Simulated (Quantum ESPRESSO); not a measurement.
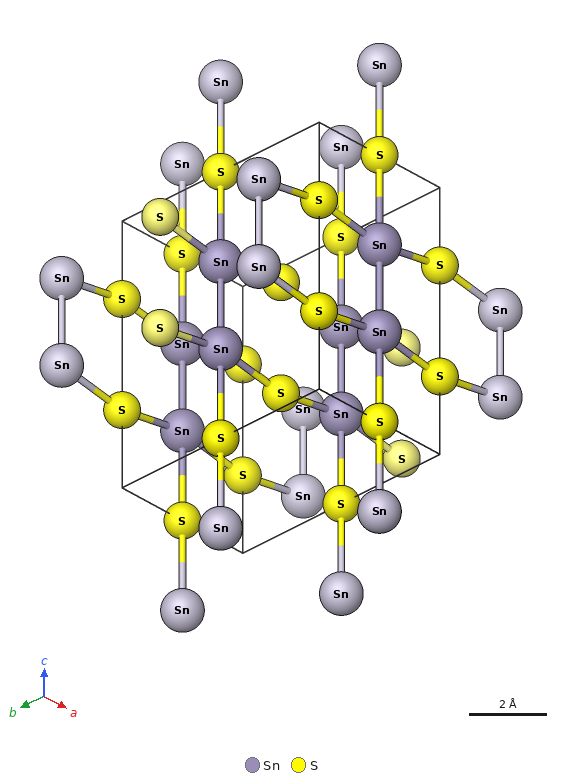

*The input geometry (ball-and-stick view of the cell 2 times as large as that of the calculation, set on its symmetry axes, seen at an oblique angle; neighbours outside the cell are drawn fainter). An atom can appear more than once, as a periodic image.*

Near neighbours in the periodic cell (some may lie outside the picture): Sn has 3 S at 2.29 to 2.74 Å and 1 Sn at 2.66 Å; S has 2 Sn at 2.29 to 2.74 Å.

**Run report: Sn$_{2}$S$_{3}$, band-structure run (part 1 of 2)**

System: Sn$_{2}$S$_{3}$ (Cmmm, 5 atoms in the cell).
Method: Kohn-Sham DFT of a periodic cell, vdW-DF, PseudoDojo 0.4 SR PBEsol stringent, no spin polarisation (Quantum ESPRESSO 7.5).

The structure was made by a generator; it need not be a known phase.

## Log
```
This program is part of the open-source Quantum ESPRESSO suite
     for quantum simulation of materials; please cite
         "P. Giannozzi et al., J. Phys.:Condens. Matter 21 395502 (2009);
         "P. Giannozzi et al., J. Phys.:Condens. Matter 29 465901 (2017);
         "P. Giannozzi et al., J. Chem. Phys. 152 154105 (2020);
          URL
     in publications or presentations arising from this work. More details at

     IMPORTANT: XC functional enforced from input :
     Exchange-correlation= VDW-DF
                           (   1   4   4   0   1   0   0)
     Any further DFT definition will be discarded
     Please, verify this is what you really want

     Message from routine setup:
     using ibrav=0 with symmetry is DISCOURAGED, use correct ibrav instead

     G-vector sticks info
     --------------------
     sticks:   dense  smooth     PW     G-vecs:    dense   smooth      PW
     Sum        1869    1869    529               123191   123191   18341

     Using Slab Decomposition

     bravais-lattice index     =            0
     lattice parameter (alat)  =       7.9728  a.u.
     unit-cell volume          =     884.7878 (a.u.)^3
     number of atoms/cell      =            5
     number of atomic types    =            2
     number of electrons       =        62.00
     number of Kohn-Sham states=           42
     kinetic-energy cutoff     =     102.0000  Ry
     charge density cutoff     =     408.0000  Ry
     scf convergence threshold =      1.0E-09
     mixing beta               =       0.5000
     number of iterations used =            8  plain     mixing
     Exchange-correlation= VDW-DF
                           (   1   4   4   0   1   0   0)

     celldm(1)=   7.972766  celldm(2)=   0.000000  celldm(3)=   0.000000
     celldm(4)=   0.000000  celldm(5)=   0.000000  celldm(6)=   0.000000

     crystal axes: (cart. coord. in units of alat)
               a(1) = (   0.536936  -0.843623   0.000000 )
               a(2) = (   0.536936   0.843623   0.000000 )
               a(3) = (   0.000000   0.000000   1.927131 )

     reciprocal axes: (cart. coord. in units 2 pi/alat)
               b(1) = (  0.931210 -0.592682  0.000000 )
               b(2) = (  0.931210  0.592682 -0.000000 )
               b(3) = ( -0.000000  0.000000  0.518906 )

     PseudoPot. # 1 for Sn read from file:
     Sn.upf
     Pseudo is Norm-conserving + core correction, Zval = 22.0
     Generated using ONCVPSP code by D. R. Hamann
     Using radial grid of 1628 points,  6 beta functions with:
                l(1) =   0
                l(2) =   0
                l(3) =   1
                l(4) =   1
                l(5) =   2
                l(6) =   2

     PseudoPot. # 2 for S  read from file:
     S.upf
     Pseudo is Norm-conserving + core correction, Zval =  6.0
     Generated using ONCVPSP code by D. R. Hamann
     Using radial grid of 1146 points,  6 beta functions with:
                l(1) =   0
                l(2) =   0
                l(3) =   1
                l(4) =   1
                l(5) =   2
                l(6) =   2

     atomic species   valence    mass     pseudopotential
     Sn               22.00   118.71000     Sn( 1.00)
     S                 6.00    32.06000     S ( 1.00)

      8 Sym. Ops., with inversion, found

   Cartesian axes

     site n.     atom                  positions (alat units)
         1        Sn     tau(   1) = (   0.5369359   0.0000000   1.2782317  )
         2        Sn     tau(   2) = (   0.5369359   0.0000000   0.6488990  )
         3        S      tau(   3) = (   0.5369359   0.0000000   0.0000000  )
         4        S      tau(   4) = (   0.0000000   0.0000000   1.3647859  )
         5        S      tau(   5) = (   0.0000000   0.0000000   0.5623447  )

     number of k points=    18  Gaussian smearing, width (Ry)=  0.0073
                       cart. coord. in units 2pi/alat
        k(    1) = (   0.0000000   0.0000000   0.0000000), wk =   0.0266667
        k(    2) = (   0.0000000   0.0000000   0.1729687), wk =   0.0533333
        k(    3) = (   0.1862420   0.1185364   0.0000000), wk =   0.1066667
        k(    4) = (   0.1862420   0.1185364   0.1729687), wk =   0.2133333
        k(    5) = (   0.3724839   0.2370727   0.0000000), wk =   0.1066667
        k(    6) = (   0.3724839   0.2370727   0.1729687), wk =   0.2133333
        k(    7) = (   0.3724839  -0.0000000   0.0000000), wk =   0.0533333
        k(    8) = (   0.3724839  -0.0000000   0.1729687), wk =   0.1066667
        k(    9) = (   0.5587259   0.1185364   0.0000000), wk =   0.1066667
        k(   10) = (   0.5587259   0.1185364   0.1729687), wk =   0.2133333
        k(   11) = (  -0.1862420  -0.3556091   0.0000000), wk =   0.1066667
        k(   12) = (  -0.1862420  -0.3556091   0.1729687), wk =   0.2133333
        k(   13) = (   0.0000000  -0.2370727   0.0000000), wk =   0.0533333
        k(   14) = (   0.0000000  -0.2370727   0.1729687), wk =   0.1066667
        k(   15) = (   0.7449678  -0.0000000   0.0000000), wk =   0.0533333
        k(   16) = (   0.7449678  -0.0000000   0.1729687), wk =   0.1066667
        k(   17) = (   0.0000000  -0.4741454   0.0000000), wk =   0.0533333
        k(   18) = (   0.0000000  -0.4741454   0.1729687), wk =   0.1066667

     Dense  grid:   123191 G-vectors     FFT dimensions: (  54,  54, 100)

     Initial potential from superposition of free atoms

     starting charge      61.9971, renormalised to      62.0000

     %%%%%%%%%%%%%%%%%%%%%%%%%%%%%%%%%%%%%%%%%%%%%%%%%%%%%%%%%%%%%%%%%%%%%%%%
     %                                                                      %
     % You are using vdW-DF, which was implemented by the Thonhauser group. %
     % Please cite the following two papers that made this development      %
     % possible and the two reviews that describe the various versions:     %
     %                                                                      %
     %   T. Thonhauser et al., PRL 115, 136402 (2015).                      %
     %   T. Thonhauser et al., PRB 76, 125112 (2007).                       %
     %   K. Berland et al., Rep. Prog. Phys. 78, 066501 (2015).             %
     %   D.C. Langreth et al., J. Phys.: Condens. Matter 21, 084203 (2009). %
     %                                                                      %
     % If you are calculating stress with vdW-DF, please also cite:         %
     %                                                                      %
     %   R. Sabatini et al., J. Phys.: Condens. Matter 24, 424209 (2012).   %
     %                                                                      %
     %%%%%%%%%%%%%%%%%%%%%%%%%%%%%%%%%%%%%%%%%%%%%%%%%%%%%%%%%%%%%%%%%%%%%%%%

     %%%%%%%%%%%%%%%%%%%%%%%%%%%%%%%%%%%%%%%%%%%%%%%%%%%%%%%%%%%%%%%%%%%%%%%%
     %                                                                      %
     %  vdW-DF NEWS:                                                        %
     %                                                                      %
     %  * vdW-DF3 is now available. DOI: 10.1021/acs.jctc.0c00471           %
     %    use with input_dft = 'vdW-DF3-opt1' or 'vdW-DF3-opt2'             %
     %                                                                      %
     %  * Unscreened and range-separated hybrid vdW-DF-cx functionals       %
     %    DOI: 10.1063/1.4986522 and 10.1088/1361-648X/ac2ad2               %
     %    use with input_dft = 'vdW-DF-cx0'    and 'vdW-DF-ahcx'            %
     %  * Unscreened and range-separated hybrid vdW-DF2-b86r functionals    %
     %    DOI: 10.1063/1.4986522 and DOI: 10.1103/PhysRevX.12.041003        %
     %    use with input_dft = 'vdW-DF2-br0' and 'vdW-DF2-ahbr'             %
     %                                                                      %
     %%%%%%%%%%%%%%%%%%%%%%%%%%%%%%%%%%%%%%%%%%%%%%%%%%%%%%%%%%%%%%%%%%%%%%%%

     Starting wfcs are   38 randomized atomic wfcs +    4 random wfcs

     Self-consistent Calculation

     iteration #  1     ecut=   102.00 Ry     beta= 0.50
     Davidson diagonalization with overlap
     ethr =  1.00E-02,  avg # of iterations =  7.3

     total energy              =    -953.92349103 Ry
     estimated scf accuracy    <       0.76514434 Ry

     iteration #  2     ecut=   102.00 Ry     beta= 0.50
     Davidson diagonalization with overlap
     ethr =  1.23E-03,  avg # of iterations =  4.2

     total energy              =    -953.51076167 Ry
     estimated scf accuracy    <       6.71838550 Ry

     iteration #  3     ecut=   102.00 Ry     beta= 0.50
     Davidson diagonalization with overlap
     ethr =  1.23E-03,  avg # of iterations =  2.7

     total energy              =    -954.25553227 Ry
     estimated scf accuracy    <       0.24519471 Ry

     iteration #  4     ecut=   102.00 Ry     beta= 0.50
     Davidson diagonalization with overlap
     ethr =  3.95E-04,  avg # of iterations =  1.2

     total energy              =    -954.26863383 Ry
     estimated scf accuracy    <       0.03528521 Ry

     iteration #  5     ecut=   102.00 Ry     beta= 0.50
     Davidson diagonalization with overlap
     ethr =  5.69E-05,  avg # of iterations =  3.0

     total energy              =    -954.26815499 Ry
     estimated scf accuracy    <       0.00697177 Ry

     iteration #  6     ecut=   102.00 Ry     beta= 0.50
     Davidson diagonalization with overlap
     ethr =  1.12E-05,  avg # of iterations =  4.3

     total energy              =    -954.26930741 Ry
     estimated scf accuracy    <       0.00109202 Ry

     iteration #  7     ecut=   102.00 Ry     beta= 0.50
     Davidson diagonalization with overlap
     c_bands:  1 eigenvalues not converged
     ethr =  1.76E-06,  avg # of iterations =  5.2

     total energy              =    -954.26939705 Ry
     estimated scf accuracy    <       0.00002313 Ry

     iteration #  8     ecut=   102.00 Ry     beta= 0.50
     Davidson diagonalization with overlap
     ethr =  3.73E-08,  avg # of iterations =  2.3

     total energy              =    -954.26940254 Ry
     estimated scf accuracy    <       0.00000140 Ry

     iteration #  9     ecut=   102.00 Ry     beta= 0.50
     Davidson diagonalization with overlap
     ethr =  2.26E-09,  avg # of iterations =  2.6

     total energy              =    -954.26940300 Ry
     estimated scf accuracy    <       0.00000022 Ry

     iteration # 10     ecut=   102.00 Ry     beta= 0.50
     Davidson diagonalization with overlap
     ethr =  3.57E-10,  avg # of iterations =  2.1

     total energy              =    -954.26940307 Ry
     estimated scf accuracy    <       0.00000002 Ry

     iteration # 11     ecut=   102.00 Ry     beta= 0.50
     Davidson diagonalization with overlap
     ethr =  3.33E-11,  avg # of iterations =  3.0

     End of self-consistent calculation

          k = 0.0000 0.0000 0.0000 ( 15357 PWs)   bands (ev):

  -122.8249-122.8230 -78.7738 -78.7718 -78.6695 -78.6639 -78.6619 -78.6426
   -15.3732 -15.2281 -15.2042 -15.1070 -15.0796 -15.0544 -15.0291 -14.9037
   -14.8793 -14.8096  -7.0746  -6.3024  -4.0562   0.5250   1.3112   1.8846
     2.7818   4.4049   4.6513   4.8787   5.2279   6.7151   6.7853   8.0948
     8.4383   8.8816  10.5866  11.8357  12.2395  13.4686  13.5361  13.6962
    14.2986  15.5788

          k = 0.0000 0.0000 0.1730 ( 15386 PWs)   bands (ev):

  -122.8249-122.8230 -78.7738 -78.7718 -78.6695 -78.6639 -78.6619 -78.6426
   -15.3721 -15.2281 -15.2037 -15.1069 -15.0795 -15.0543 -15.0291 -14.9038
   -14.8794 -14.8115  -6.9981  -6.4431  -3.9458   0.5301   1.3449   1.8391
     2.6350   4.0566   4.8995   5.2044   5.3368   6.7591   6.8378   6.8380
     8.6347   9.9934  10.9273  12.0072  12.3147  12.9781  13.0794  13.3300
    14.6699  15.0960

          k = 0.1862 0.1185 0.0000 ( 15385 PWs)   bands (ev):

  -122.8249-122.8230 -78.7738 -78.7718 -78.6695 -78.6639 -78.6619 -78.6426
   -15.3576 -15.2084 -15.1962 -15.1080 -15.0826 -15.0532 -15.0281 -14.9043
   -14.8824 -14.8034  -6.8751  -6.1870  -4.0935  -1.0662   0.1591   2.6502
     4.2866   4.5709   4.9562   5.0111   5.5041   6.3704   6.9261   7.9273
     8.1344   8.1996   9.3122  12.6401  13.3183  14.1142  14.3201  14.3476
    14.8204  15.7290

          k = 0.1862 0.1185 0.1730 ( 15378 PWs)   bands (ev):

  -122.8249-122.8230 -78.7738 -78.7718 -78.6695 -78.6639 -78.6619 -78.6426
   -15.3563 -15.2084 -15.1957 -15.1079 -15.0825 -15.0532 -15.0281 -14.9044
   -14.8825 -14.8053  -6.8089  -6.3001  -4.0302  -1.1396   0.4943   2.1651
     4.2521   4.7791   4.9141   5.0434   5.6335   6.4798   6.5894   7.2711
     7.5678   9.6767   9.9588  12.7813  13.3314  13.7320  13.8775  14.2804
    15.1404  15.2847

          k = 0.3725 0.2371 0.0000 ( 15409 PWs)   bands (ev):

  -122.8249-122.8230 -78.7738 -78.7718 -78.6695 -78.6640 -78.6620 -78.6426
   -15.3348 -15.1803 -15.1768 -15.1098 -15.0876 -15.0511 -15.0266 -14.9053
   -14.8873 -14.7927  -6.4223  -5.9638  -4.3516  -2.2021  -1.1548   3.4323
     4.4841   4.8753   5.0841   5.1631   5.7201   5.9038   6.9783   7.2518
     8.1694   9.4521   9.7209  12.6438  13.3570  13.5172  14.3028  14.8934
    15.2238  15.8308

          k = 0.3725 0.2371 0.1730 ( 15394 PWs)   bands (ev):

  -122.8249-122.8230 -78.7738 -78.7718 -78.6695 -78.6640 -78.6620 -78.6426
   -15.3333 -15.1800 -15.1768 -15.1097 -15.0875 -15.0510 -15.0266 -14.9054
   -14.8874 -14.7947  -6.3962  -5.9990  -4.3058  -2.5704  -0.5226   3.1155
     4.2311   4.5128   4.8610   4.9781   6.0080   6.5271   6.6644   7.2869
     8.6767   9.5097  10.4855  12.4667  13.3415  13.6266  13.8970  14.4541
    14.7081  15.3426

          k = 0.3725-0.0000 0.0000 ( 15374 PWs)   bands (ev):

  -122.8249-122.8230 -78.7738 -78.7718 -78.6695 -78.6640 -78.6620 -78.6426
   -15.3353 -15.1787 -15.1751 -15.1089 -15.0877 -15.0532 -15.0281 -14.9048
   -14.8873 -14.7946  -6.5110  -6.0191  -4.3250  -2.1372  -1.0649   3.3883
     4.2270   4.8111   5.0454   5.1652   5.9980   6.3144   6.9902   7.6540
     8.9459   9.3846   9.5635  12.4306  13.1135  13.4192  13.8167  14.5696
    15.3642  15.8657

          k = 0.3725-0.0000 0.1730 ( 15371 PWs)   bands (ev):

  -122.8249-122.8230 -78.7738 -78.7718 -78.6695 -78.6640 -78.6620 -78.6426
   -15.3338 -15.1785 -15.1751 -15.1088 -15.0875 -15.0531 -15.0281 -14.9049
   -14.8875 -14.7965  -6.4789  -6.0636  -4.2856  -2.4696  -0.4518   2.9654
     4.2743   4.3628   4.7514   5.1137   6.3962   6.4944   7.2885   7.3590
     9.3254   9.3664  10.4314  12.3978  12.8665  13.5901  13.6472  13.6807
    14.8496  15.5248

          k = 0.5587 0.1185 0.0000 ( 15391 PWs)   bands (ev):

  -122.8249-122.8230 -78.7738 -78.7718 -78.6695 -78.6640 -78.6620 -78.6426
   -15.3339 -15.1824 -15.1795 -15.1108 -15.0881 -15.0483 -15.0239 -14.9058
   -14.8875 -14.7902  -6.2882  -5.8782  -4.3741  -2.2175  -1.1962   3.3050
     3.5628   4.1230   5.0347   5.3421   5.7626   6.2259   6.8292   7.7346
     9.1038   9.2391   9.5908  12.4575  13.2610  13.5607  14.7038  14.8163
    15.4223  15.4913

          k = 0.5587 0.1185 0.1730 ( 15404 PWs)   bands (ev):

  -122.8249-122.8230 -78.7738 -78.7718 -78.6695 -78.6640 -78.6620 -78.6426
   -15.3324 -15.1821 -15.1795 -15.1107 -15.0880 -15.0483 -15.0240 -14.9059
   -14.8876 -14.7922  -6.2714  -5.8999  -4.3210  -2.6271  -0.5386   3.3346
     3.4487   4.0135   4.0882   4.9457   6.3170   6.4577   7.2040   7.6755
     9.1458   9.5925  10.3066  12.3468  12.7872  13.2454  14.0002  14.9982
    15.2265  15.8991

          k =-0.1862-0.3556 0.0000 ( 15381 PWs)   bands (ev):

  -122.8249-122.8230 -78.7738 -78.7718 -78.6695 -78.6640 -78.6619 -78.6426
   -15.3564 -15.2152 -15.2005 -15.1109 -15.0836 -15.0455 -15.0214 -14.9059
   -14.8828 -14.7964  -6.6145  -5.9871  -4.0486  -1.2088  -0.0263   2.7009
     3.2314   3.8835   4.4111   4.6629   5.4242   6.2165   6.8160   7.9121
     8.0361   8.2929   9.7784  12.9423  13.3561  14.5904  14.8089  15.3281
    15.8758  15.9168

          k =-0.1862-0.3556 0.1730 ( 15370 PWs)   bands (ev):

  -122.8249-122.8230 -78.7738 -78.7718 -78.6695 -78.6640 -78.6619 -78.6426
   -15.3552 -15.2152 -15.2000 -15.1108 -15.0834 -15.0455 -15.0214 -14.9060
   -14.8829 -14.7983  -6.5523  -6.0890  -3.9987  -1.3268   0.3417   2.3650
     3.2282   3.7959   4.3009   4.9055   5.4027   6.3213   6.4031   7.1980
     8.0894   9.9302  10.0046  12.7734  13.1063  13.7775  14.9609  15.3517
    15.7538  16.1413

          k = 0.0000-0.2371 0.0000 ( 15364 PWs)   bands (ev):

  -122.8249-122.8230 -78.7738 -78.7718 -78.6695 -78.6639 -78.6619 -78.6426
   -15.3728 -15.2331 -15.2069 -15.1092 -15.0804 -15.0485 -15.0239 -14.9049
   -14.8797 -14.8042  -6.9065  -6.1647  -4.0019   0.4866   1.1658   1.7617
     2.5791   3.7590   4.3698   4.4791   5.0030   6.5065   6.5906   8.1254
     8.2852   8.6444  10.1408  12.5787  13.6883  13.9248  14.3100  14.4807
    15.3284  15.3624

          k = 0.0000-0.2371 0.1730 ( 15378 PWs)   bands (ev):

  -122.8249-122.8230 -78.7738 -78.7718 -78.6695 -78.6639 -78.6619 -78.6426
   -15.3717 -15.2332 -15.2063 -15.1091 -15.0803 -15.0485 -15.0239 -14.9050
   -14.8798 -14.8061  -6.8305  -6.3019  -3.9024   0.5009   1.2004   1.7143
     2.5702   3.5935   4.0132   4.7723   5.3784   6.5985   6.6402   6.7735
     8.3551  10.1324  10.3983  12.4097  13.5007  13.7513  14.1457  14.3517
    14.5945  15.1964

          k = 0.7450-0.0000 0.0000 ( 15410 PWs)   bands (ev):

  -122.8249-122.8230 -78.7738 -78.7718 -78.6695 -78.6640 -78.6619 -78.6426
   -15.3559 -15.2194 -15.2029 -15.1126 -15.0842 -15.0409 -15.0171 -14.9068
   -14.8832 -14.7922  -6.4369  -5.8540  -4.0230  -1.2410  -0.0834   2.2544
     2.8601   3.2149   4.3848   4.5327   5.3849   5.9806   6.6916   7.8923
     7.9257   8.8647  10.9211  12.6966  13.4876  14.4343  14.5801  15.4480
    16.1804  16.2182

          k = 0.7450-0.0000 0.1730 ( 15413 PWs)   bands (ev):

  -122.8249-122.8230 -78.7738 -78.7718 -78.6695 -78.6640 -78.6619 -78.6426
   -15.3547 -15.2194 -15.2024 -15.1125 -15.0841 -15.0409 -15.0171 -14.9069
   -14.8833 -14.7942  -6.3782  -5.9476  -3.9797  -1.3886   0.3046   2.3193
     2.5555   3.0932   4.1637   4.9164   5.2910   6.0916   6.1665   7.1141
     8.8761   9.8973  11.0323  12.5016  12.8184  13.8039  15.4632  15.5022
    15.8123  16.3719

          k = 0.0000-0.4741 0.0000 ( 15412 PWs)   bands (ev):

  -122.8249-122.8230 -78.7738 -78.7718 -78.6695 -78.6639 -78.6619 -78.6426
   -15.3725 -15.2413 -15.2109 -15.1127 -15.0816 -15.0391 -15.0155 -14.9069
   -14.8805 -14.7956  -6.6020  -5.9198  -3.9132   0.5341   0.9461   1.5738
     2.2506   2.4671   3.2623   4.3465   4.9746   5.9755   6.4036   7.9754
     8.2633   9.1573  11.3240  12.4513  13.7384  14.3776  14.9172  14.9255
    15.7125  16.4081

          k = 0.0000-0.4741 0.1730 ( 15391 PWs)   bands (ev):

  -122.8249-122.8230 -78.7738 -78.7718 -78.6695 -78.6639 -78.6619 -78.6426
   -15.3714 -15.2414 -15.2102 -15.1126 -15.0815 -15.0391 -15.0155 -14.9070
   -14.8806 -14.7975  -6.5274  -6.0499  -3.8312   0.5382   0.9819   1.5237
     2.3144   2.6240   3.0340   4.0292   5.3883   6.1156   6.4619   6.5878
     9.0241  10.2106  11.4287  12.1008  12.6775  14.4813  15.3387  15.5352
    15.8172  16.2356

     the Fermi energy is     7.0886 ev

!    total energy              =    -954.26940308 Ry
     estimated scf accuracy    <          6.6E-10 Ry
     smearing contrib. (-TS)   =      -0.00062593 Ry
     internal energy E=F+TS    =    -954.26877715 Ry

     The total energy is F=E-TS. E is the sum of the following terms:
     one-electron contribution =    -818.34129570 Ry
     hartree contribution      =     406.07315689 Ry
     xc contribution           =    -128.98695853 Ry
     ewald contribution        =    -413.01367981 Ry

     convergence has been achieved in  11 iterations

     Forces acting on atoms (cartesian axes, Ry/au):

     atom    1 type  1   force =     0.00000000    0.00000000    0.08331985
     atom    2 type  1   force =     0.00000000    0.00000000   -0.08331985
     atom    3 type  2   force =     0.00000000    0.00000000    0.00000000
     atom    4 type  2   force =     0.00000000    0.00000000    0.04763938
     atom    5 type  2   force =     0.00000000    0.00000000   -0.04763938

     Total force =     0.135733     Total SCF correction =     0.000098

     Computing stress (Cartesian axis) and pressure

          total   stress  (Ry/bohr**3)                   (kbar)     P=      136.77
   0.00246854  -0.00000000   0.00000000          363.14       -0.00        0.00
   0.00000000  -0.00009839   0.00000000            0.00      -14.47        0.00
   0.00000000   0.00000000   0.00041904            0.00        0.00       61.64

=------------------------------------------------------------------------------=
   JOB DONE.
=------------------------------------------------------------------------------=
```

The vdW-DF band structure behind this (5 atoms in its input) took 12 min of wall time on one thread of Intel Xeon 6975P-C (Granite Rapids). The host was shared with other jobs.
